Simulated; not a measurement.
# Sr$_{7}$TaTi$_{6}$O$_{21}$: geometry relaxation (part 4 of 4)

The same run, continued: Sr$_{7}$TaTi$_{6}$O$_{21}$ (defect cell, 35 atoms in the cell); DFT PBEsol, scalar-relativistic, plane waves, PAW, spin-polarised; cutoff 420 eV, 3×3×3 k-mesh, Gaussian smearing of 0.02 eV, collinear spins. The structure derives from a Materials Project entry. It belongs to a series of runs on one base structure; here: Ta_Ti, charge +0, atoms relaxed at the host's cell.

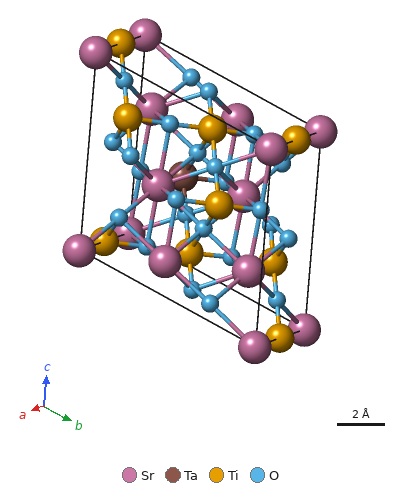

The geometry at step 5 of the log (ball-and-stick view of the cell of the calculation, seen slightly off an axis).

## Trajectory as extended XYZ, continued
```
35
Lattice="-3.8911 3.8911 -3.8911 7.7823 3.8911 0.0000 0.0000 -7.7823 -3.8911" Properties=species:S:1:pos:R:3:forces:R:3 step=4 energy=-60932.60814
Sr    0.0308    3.9266   -3.8601   -0.0142  -0.0191  -0.0121
Sr    3.9222   -3.9219   -3.9266   -0.0121   0.0142   0.0191
Sr    0.0000    0.0000   -3.8911    0.0000   0.0000   0.0000
Sr    3.9266    0.0311   -3.9219   -0.0191  -0.0121   0.0142
Sr    3.8557    3.8601   -3.8604    0.0191   0.0121  -0.0142
Sr   -0.0311    0.0308    0.0354    0.0121  -0.0142  -0.0191
Sr   -0.0308   -3.9266   -3.9222    0.0142   0.0191   0.0121
Ta    1.9456   -1.9456   -1.9456    0.0000   0.0000   0.0000
Ti    1.9331    1.9753   -1.9406   -0.0796   0.1434   0.0168
Ti   -1.9331   -1.9753   -5.8417    0.0796  -0.1434  -0.0168
Ti    1.9506   -1.9331   -5.8664    0.0168   0.0796  -0.1434
Ti    1.9753    1.9506   -5.8243    0.1434   0.0168   0.0796
Ti    5.8070    1.9406   -1.9580   -0.1434  -0.0168  -0.0796
Ti   -1.9506    1.9331   -1.9159   -0.0168  -0.0796   0.1434
O     1.9377    0.0138   -1.9457    0.0160  -0.0162   0.0089
O     1.9407    3.9035   -1.9480    0.0079  -0.0931   0.0104
O    -1.9377   -0.0138   -5.8366   -0.0160   0.0162  -0.0089
O     1.9509    0.0064   -5.8340   -0.0055  -0.0327  -0.0016
O     5.8367    0.0000   -1.9456    0.0000   0.0000   0.0000
O     5.8313    3.8847   -1.9483    0.0055   0.0327   0.0016
O    -1.9407   -3.9035   -5.8343   -0.0079   0.0931  -0.0104
O     1.9455   -1.9377   -3.9050    0.0089  -0.0160   0.0162
O     1.9428    1.9509   -3.8847    0.0016  -0.0055  -0.0327
O     1.9456   -5.8367   -3.8911    0.0000   0.0000   0.0000
O     1.9431    5.8416   -3.9035    0.0104  -0.0079   0.0931
O     5.8392   -1.9504   -3.8788   -0.0104   0.0079  -0.0931
O    -1.9428   -1.9509   -3.8975   -0.0016   0.0055   0.0327
O    -1.9455    1.9377   -3.8773   -0.0089   0.0160  -0.0162
O    -0.0138   -1.9455   -1.9534    0.0162  -0.0089   0.0160
O    -0.0064    1.9428   -1.9402    0.0327   0.0016  -0.0055
O     3.9035    1.9431   -5.8319   -0.0931   0.0104  -0.0079
O     0.0064   -1.9428   -5.8421   -0.0327  -0.0016   0.0055
O     3.9050   -1.9457   -1.9377   -0.0162   0.0089  -0.0160
O     3.8788    1.9480   -1.9504    0.0931  -0.0104   0.0079
O     3.8911   -1.9456   -5.8367    0.0000   0.0000   0.0000
35
Lattice="-3.8911 3.8911 -3.8911 7.7823 3.8911 0.0000 0.0000 -7.7823 -3.8911" Properties=species:S:1:pos:R:3:forces:R:3 step=5 energy=-60932.61766
Sr    0.0247    3.9157   -3.8668   -0.0026   0.0104  -0.0036
Sr    3.9155   -3.9158   -3.9157   -0.0036   0.0026  -0.0104
Sr    0.0000    0.0000   -3.8911    0.0000   0.0000   0.0000
Sr    3.9157    0.0244   -3.9158    0.0104  -0.0036   0.0026
Sr    3.8666    3.8668   -3.8665   -0.0104   0.0036  -0.0026
Sr   -0.0244    0.0247    0.0245    0.0036  -0.0026   0.0104
Sr   -0.0247   -3.9157   -3.9155    0.0026  -0.0104   0.0036
Ta    1.9456   -1.9456   -1.9456    0.0000   0.0000   0.0000
Ti    1.9276    1.9879   -1.9388   -0.0411  -0.0047   0.0143
Ti   -1.9276   -1.9879   -5.8435    0.0411   0.0047  -0.0143
Ti    1.9524   -1.9276   -5.8790    0.0143   0.0411   0.0047
Ti    1.9879    1.9524   -5.8188   -0.0047   0.0143   0.0411
Ti    5.7944    1.9388   -1.9635    0.0047  -0.0143  -0.0411
Ti   -1.9524    1.9276   -1.9032   -0.0143  -0.0411  -0.0047
O     1.9375    0.0150   -1.9453    0.0220  -0.0056   0.0050
O     1.9421    3.8994   -1.9457    0.0111   0.0123  -0.0042
O    -1.9375   -0.0150   -5.8370   -0.0220   0.0056  -0.0050
O     1.9523    0.0053   -5.8350   -0.0103  -0.0033  -0.0117
O     5.8367    0.0000   -1.9456    0.0000   0.0000   0.0000
O     5.8300    3.8858   -1.9472    0.0103   0.0033   0.0117
O    -1.9421   -3.8994   -5.8366   -0.0111  -0.0123   0.0042
O     1.9459   -1.9375   -3.9062    0.0050  -0.0220   0.0056
O     1.9439    1.9523   -3.8858    0.0117  -0.0103  -0.0033
O     1.9456   -5.8367   -3.8911    0.0000   0.0000   0.0000
O     1.9455    5.8402   -3.8994   -0.0042  -0.0111  -0.0123
O     5.8368   -1.9491   -3.8829    0.0042   0.0111   0.0123
O    -1.9439   -1.9523   -3.8965   -0.0117   0.0103   0.0033
O    -1.9459    1.9375   -3.8761   -0.0050   0.0220  -0.0056
O    -0.0150   -1.9459   -1.9536    0.0056  -0.0050   0.0220
O    -0.0053    1.9439   -1.9388    0.0033   0.0117  -0.0103
O     3.8994    1.9455   -5.8332    0.0123  -0.0042  -0.0111
O     0.0053   -1.9439   -5.8435   -0.0033  -0.0117   0.0103
O     3.9062   -1.9453   -1.9375   -0.0056   0.0050  -0.0220
O     3.8829    1.9457   -1.9491   -0.0123   0.0042   0.0111
O     3.8911   -1.9456   -5.8367    0.0000   0.0000   0.0000
35
Lattice="-3.8911 3.8911 -3.8911 7.7823 3.8911 0.0000 0.0000 -7.7823 -3.8911" Properties=species:S:1:pos:R:3:forces:R:3 step=6 energy=-60932.61863
Sr    0.0243    3.9189   -3.8685   -0.0042   0.0012   0.0018
Sr    3.9138   -3.9154   -3.9189    0.0018   0.0042  -0.0012
Sr    0.0000    0.0000   -3.8911    0.0000   0.0000   0.0000
Sr    3.9189    0.0226   -3.9154    0.0012   0.0018   0.0042
Sr    3.8634    3.8685   -3.8669   -0.0012  -0.0018  -0.0042
Sr   -0.0226    0.0243    0.0277   -0.0018  -0.0042   0.0012
Sr   -0.0243   -3.9189   -3.9138    0.0042  -0.0012  -0.0018
Ta    1.9456   -1.9456   -1.9456    0.0000   0.0000   0.0000
Ti    1.9251    1.9884   -1.9383   -0.0064   0.0008   0.0039
Ti   -1.9251   -1.9884   -5.8439    0.0064  -0.0008  -0.0039
Ti    1.9528   -1.9251   -5.8795    0.0039   0.0064  -0.0008
Ti    1.9884    1.9528   -5.8162    0.0008   0.0039   0.0064
Ti    5.7939    1.9383   -1.9660   -0.0008  -0.0039  -0.0064
Ti   -1.9528    1.9251   -1.9027   -0.0039  -0.0064   0.0008
O     1.9402    0.0150   -1.9452    0.0055   0.0021  -0.0022
O     1.9435    3.8995   -1.9465    0.0039   0.0053  -0.0044
O    -1.9402   -0.0150   -5.8371   -0.0055  -0.0021   0.0022
O     1.9508    0.0047   -5.8362   -0.0058   0.0032  -0.0041
O     5.8367    0.0000   -1.9456    0.0000   0.0000   0.0000
O     5.8315    3.8865   -1.9460    0.0058  -0.0032   0.0041
O    -1.9435   -3.8995   -5.8358   -0.0039  -0.0053   0.0044
O     1.9459   -1.9402   -3.9061   -0.0022  -0.0055  -0.0021
O     1.9451    1.9508   -3.8865    0.0041  -0.0058   0.0032
O     1.9456   -5.8367   -3.8911    0.0000   0.0000   0.0000
O     1.9447    5.8387   -3.8995   -0.0044  -0.0039  -0.0053
O     5.8376   -1.9476   -3.8828    0.0044   0.0039   0.0053
O    -1.9451   -1.9508   -3.8958   -0.0041   0.0058  -0.0032
O    -1.9459    1.9402   -3.8762    0.0022   0.0055   0.0021
O    -0.0150   -1.9459   -1.9509   -0.0021   0.0022   0.0055
O    -0.0047    1.9451   -1.9404   -0.0032   0.0041  -0.0058
O     3.8995    1.9447   -5.8347    0.0053  -0.0044  -0.0039
O     0.0047   -1.9451   -5.8419    0.0032  -0.0041   0.0058
O     3.9061   -1.9452   -1.9402    0.0021  -0.0022  -0.0055
O     3.8828    1.9465   -1.9476   -0.0053   0.0044   0.0039
O     3.8911   -1.9456   -5.8367    0.0000   0.0000   0.0000
```

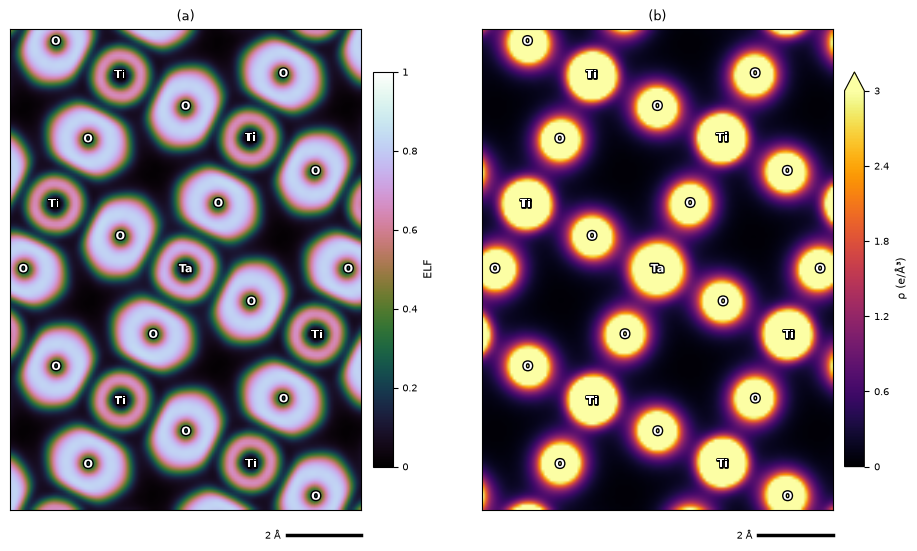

(a) electron localisation function; (b) valence pseudo-density on the (101) plane of the calculation cell. Ti–O (1.91 Å): the density is about 0.79 e/Å³ at the midpoint; the ELF is about 0.20 at the midpoint (a polar contact without a shared pair, in a metal). Ta–O (1.96 Å): the density is about 0.95 e/Å³ at the midpoint; the ELF peaks at about 0.80 in the valence shell of O, 0.6 Å from its nucleus, and drops to about 0.20 between the two atoms (a polar contact without a shared pair, in a metal). Ti–O (1.97 Å): ρ is about 0.66 e/Å³ halfway; the ELF is about 0.20 at the midpoint; a polar contact without a shared pair, in a metal. Away from the nuclei the density in this plane falls to 0.03 e/Å³ at its lowest. The strong features right at Ta and Ti lie inside the PAW spheres (semicore, d or f shells) and say nothing about bonding. The plotted fields are those of the smooth pseudo-waves, so they aren't physical inside the PAW spheres.

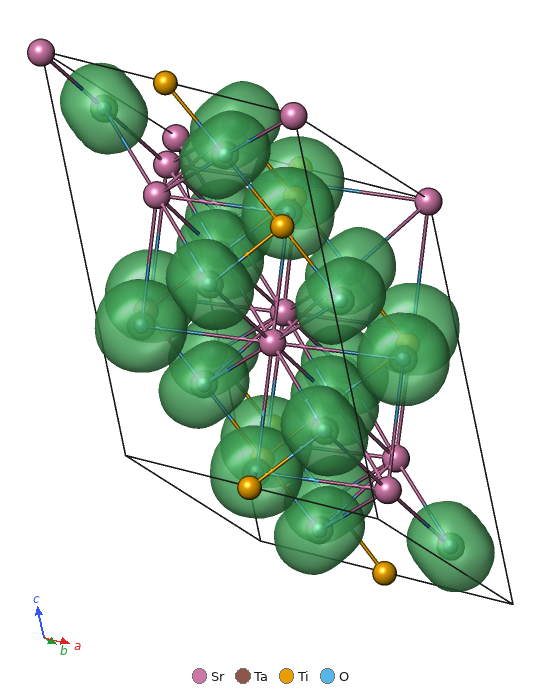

Isosurface of the ELF at 0.6 (green), seen at an oblique angle. Only the valence region is drawn (cores and ρ < 0.01 e/Å³ removed). Sticks mark near contacts. The outline is the calculation cell. Along the contacts the grid gives the following. Ti–O (1.91 Å): the ELF is about 0.20 at the midpoint; no shared pair; the contact is polar. Ta–O (1.96 Å): the ELF peaks at about 0.80 in the valence shell of O, 0.6 Å from its nucleus, and drops to about 0.20 between the two atoms; no shared pair; the contact is polar.

This output came from the following input.

## Input
```yaml
crystal:
  lattice:
    - [-3.8911418854, 3.8911418854, -3.8911418854]
    - [7.7822837707, 3.8911418854, 0.0]
    - [0.0, -7.7822837707, -3.8911418854]
  atoms:
    - { symbol: Sr, position: [0.8571428571, 0.4285714286, 0.1428571429] }
    - { symbol: Sr, position: [0.1428571429, 0.5714285714, 0.8571428571] }
    - { symbol: Sr, position: [0.5714285714, 0.2857142857, 0.4285714286] }
    - { symbol: Sr, position: [0.4285714286, 0.7142857143, 0.5714285714] }
    - { symbol: Sr, position: [0.7142857143, 0.8571428571, 0.2857142857] }
    - { symbol: Sr, position: [0.0, 0.0, 0.0] }
    - { symbol: Sr, position: [0.2857142857, 0.1428571429, 0.7142857143] }
    - { symbol: Ta, position: [0.0714285714, 0.2857142857, 0.4285714286], spin: 0.143 }
    - { symbol: Ti, position: [0.3571428571, 0.4285714286, 0.1428571429] }
    - { symbol: Ti, position: [0.7857142857, 0.1428571429, 0.7142857143] }
    - { symbol: Ti, position: [0.6428571429, 0.5714285714, 0.8571428571] }
    - { symbol: Ti, position: [0.9285714286, 0.7142857143, 0.5714285714] }
    - { symbol: Ti, position: [0.2142857143, 0.8571428571, 0.2857142857] }
    - { symbol: Ti, position: [0.5, 0.0, 0.0] }
    - { symbol: O, position: [0.2142857143, 0.3571428571, 0.2857142857], spin: 0.143 }
    - { symbol: O, position: [0.5, 0.5, 0.0] }
    - { symbol: O, position: [0.9285714286, 0.2142857143, 0.5714285714], spin: 0.143 }
    - { symbol: O, position: [0.7857142857, 0.6428571429, 0.7142857143] }
    - { symbol: O, position: [0.0714285714, 0.7857142857, 0.4285714286] }
    - { symbol: O, position: [0.3571428571, 0.9285714286, 0.1428571429] }
    - { symbol: O, position: [0.6428571429, 0.0714285714, 0.8571428571] }
    - { symbol: O, position: [0.3571428571, 0.4285714286, 0.6428571429], spin: 0.143 }
    - { symbol: O, position: [0.6428571429, 0.5714285714, 0.3571428571] }
    - { symbol: O, position: [0.0714285714, 0.2857142857, 0.9285714286] }
    - { symbol: O, position: [0.9285714286, 0.7142857143, 0.0714285714] }
    - { symbol: O, position: [0.2142857143, 0.8571428571, 0.7857142857] }
    - { symbol: O, position: [0.5, 0.0, 0.5] }
    - { symbol: O, position: [0.7857142857, 0.1428571429, 0.2142857143], spin: 0.143 }
    - { symbol: O, position: [0.1428571429, 0.0714285714, 0.3571428571], spin: 0.143 }
    - { symbol: O, position: [0.4285714286, 0.2142857143, 0.0714285714] }
    - { symbol: O, position: [0.8571428571, 0.9285714286, 0.6428571429] }
    - { symbol: O, position: [0.7142857143, 0.3571428571, 0.7857142857] }
    - { symbol: O, position: [0.0, 0.5, 0.5], spin: 0.143 }
    - { symbol: O, position: [0.2857142857, 0.6428571429, 0.2142857143] }
    - { symbol: O, position: [0.5714285714, 0.7857142857, 0.9285714286] }
  host:
    lattice:
      - [3.8911418854, 0.0, 0.0]
      - [0.0, 3.8911418854, 0.0]
      - [0.0, 0.0, 3.8911418854]
    atoms:
      - { symbol: Sr, position: [0.0, 0.0, 0.0] }
      - { symbol: Ti, position: [0.5, 0.5, 0.5] }
      - { symbol: O, position: [0.5, 0.0, 0.5] }
      - { symbol: O, position: [0.5, 0.5, 0.0] }
      - { symbol: O, position: [0.0, 0.5, 0.5] }
basis:
  ecutwfc: 420
  xc_grid: 2
kpoints:
  mp_grid: { grid: [3, 3, 3], shift: [0.0, 0.0, 0.0] }
hamiltonian:
  xc: pbesol
scf:
  occupations: { method: gaussian, width: 0.02 }
  lower_state_search: "off"
output:
  forces: true
  stress: false
  eigenvalues: true
  populations: true
  charged_corrections: { defect_position: [0.07142857, 0.28571429, 0.42857143] }
  write_density: true
  write_potential: true
  elf: true
  volumetric_format: npy
magnetization:
  spin_polarized: true
relax:
  adjacent_minimum: "off"
  f_tol: 0.03
  max_steps: 40
```

Launched with:
```bash
dft run input.yaml --threads 8 --pin off --max-ram 16384MiB --backend cpu --events-out ev --progress --plain --runs-dir out
```

## Key numbers

- outcome: converged
- electrons treated: 281
- free energy: −60932.6186 eV
- Fermi energy: 12.673 eV
- gap on the k-point mesh: none (metallic)
- net moment of the cell: 0.00 μB
- integrated absolute moment: 0.00 μB
- final volume: 412.41 Å³
- largest force (length of the vector) at the end: 0.008 eV/Å
- hardware: 8 threads of Arm Neoverse V2, 24 GiB of memory available, shared host
- wall time: 1.8 min (CPU time 14 min)
- peak memory: 2.7 GiB

## Remarks

The electronic state found may not be the lowest one. Notes on the run: a screening estimate came out negative during mixing; starting moments were lost or changed. Spin–orbit coupling is left out, which matters for Ta.
